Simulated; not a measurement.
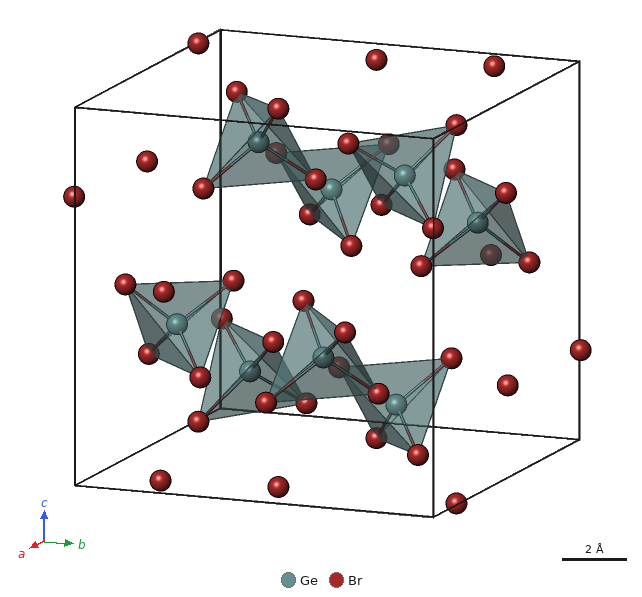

The figure gives a polyhedral picture of the atoms, viewed slightly off an axis. The parallelepiped is the conventional unit cell.

Lattice: a = 12.18 Å, b = 12.18 Å, c = 12.18 Å, α = 90.00°, β = 90.00°, γ = 90.00°.

The composition is GeBr₄.

What does the coordination shell of Br look like?

Answer. Each Br has one Ge at about 2.3 Å.

To which atoms is each Ge bonded?

Answer. Four Br in a tetrahedral arrangement at about 2.3 Å.

What is the topology of the bonding, in broad terms?

Answer. The bonds build separate GeBr4 groups.

Name the polyhedra and say how they connect.

Answer. The polyhedra are GeBr4 tetrahedra; they share no atoms with one another.

The structure was taken from a structure listed in the Materials Project. The geometry was optimised with DFT PBE, scalar-relativistic, plane waves, PAW.

Time and hardware: the PBE cell relaxation behind this (40 atoms in its input) took 94 s of wall time on 4 threads of Arm Neoverse V2, with a peak memory of 6.4 GiB. The host was shared, so the time is rough. The program was a development build.
